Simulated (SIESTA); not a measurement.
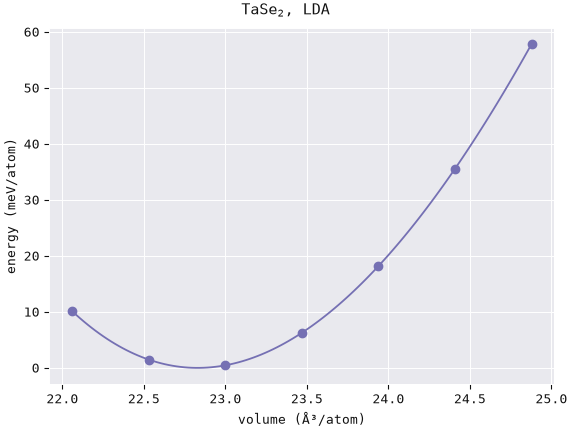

The plot gives the computed energy against volume for TaSe₂, space group P-3m1 (No. 164).

The given structure:
```
Ta Se
1.0
     3.50985    0.00000    0.00000
    -1.75492    3.03962    0.00000
     0.00000    0.00000    6.59960
Ta Se
1 2
Cartesian
  0.0000 0.0000 0.0000
  0.0000 2.0264 1.6275
  1.7549 1.0132 4.9721
```

How it was computed, with SIESTA 5.4.2: DFT in numerical atomic orbitals with pseudopotentials, no spin polarisation; energies at scaled volumes of the given cell, shape and fractions fixed, counted from the fit's minimum, third-order Birch-Murnaghan fit. Level: LDA.

- k mesh: 9×9×4
- occupations: Fermi–Dirac
- smearing width: 0.05 eV
- potentials: PseudoDojo 0.4 standard, converted to PSML, two zetas on semicore shells
- program settings: basis DZP, mesh cutoff 800 Ry

This calculation gives: equilibrium volume 22.83 Å³/atom and bulk modulus 118 GPa.

Now the level changes from LDA to PBEsol. What happens?

The equilibrium volume rises from 22.83 to 23.38 Å³/atom (+2.4 %) and the bulk modulus falls from 118 to 112 GPa (−5.1 %).

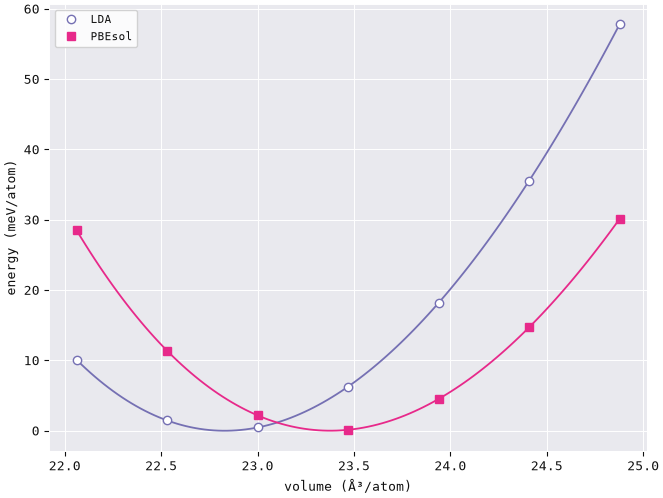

The two results together.

For both, limits of the calculation: mulliken charges of long orbitals; short basis over semicore shells; the atomic fractions, and in a volume scan the shape, are frozen while scaling, which makes layered, chain and framework solids too stiff.

V0 and the bulk modulus come from third-order Birch–Murnaghan fits.

Wall times with 3 atoms in the input: PBEsol single point (7 runs), 60 to 68 s each; LDA single point (7 runs), 2.3 to 3.1 min each; PBEsol equation of state, 7.5 min; LDA equation of state, 19 min. They ran on one thread of Arm Neoverse V1 or Intel Xeon at 2.5 GHz (Skylake/Cascade Lake). Each time covers all that its run computed. The hosts were shared, so the times are rough.
